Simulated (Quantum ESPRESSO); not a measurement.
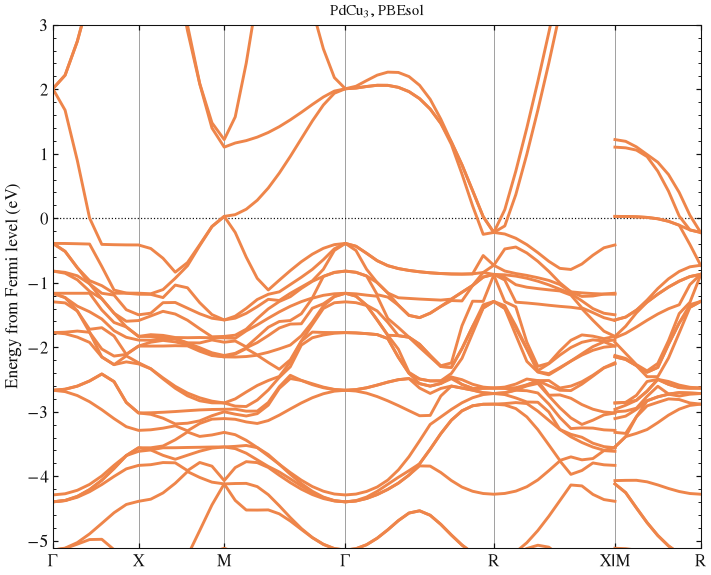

Band structure. Energies are counted from the Fermi level.

Which Bravais lattice do the labels of the path belong to?

Answer. A simple cubic lattice: the path Γ–X–M–Γ–R–X|M–R runs through the special points of its Brillouin zone.

System: PdCu₃, space group Pm-3m (No. 221), 4 atoms in the cell.

```cif
data_structure
_symmetry_space_group_name_H-M 'Pm-3m'
_symmetry_Int_Tables_number 221
_cell_length_a 3.6900
_cell_length_b 3.6900
_cell_length_c 3.6900
_cell_angle_alpha 90.000
_cell_angle_beta 90.000
_cell_angle_gamma 90.000
_cell_volume 50.24
loop_
_atom_site_label
_atom_site_type_symbol
_atom_site_symmetry_multiplicity
_atom_site_Wyckoff_symbol
_atom_site_fract_x
_atom_site_fract_y
_atom_site_fract_z
_atom_site_occupancy
Pd1 Pd 1 a 0.00000 0.00000 0.00000 1
Cu1 Cu 3 c 0.50000 0.50000 0.00000 1
```

Level of theory: PBEsol, GBRV 1.5 PBEsol, no spin polarisation, no spin-orbit coupling, 7×7×7 k mesh, 762 eV cutoff, Fermi-Dirac smearing of 0.05 eV; code Quantum ESPRESSO 7.5.

Does this material conduct, going by its bands?

Answer. A metal: bands cross the Fermi level along this path.

Which levels at Γ lie nearest to the Fermi level?

Answer. At Γ the nearest levels lie 0.39 eV below and 2.01 eV above the Fermi level.

The cell is at −4 GPa in this functional. Bands are joined in order of energy, so crossings between the computed points show as kinks or gaps.

Time and hardware: the PBEsol band structure behind this (4 atoms in its input) took 2.1 min of wall time on 2 MPI ranks of AMD EPYC (Zen 3). The host was shared with other jobs.
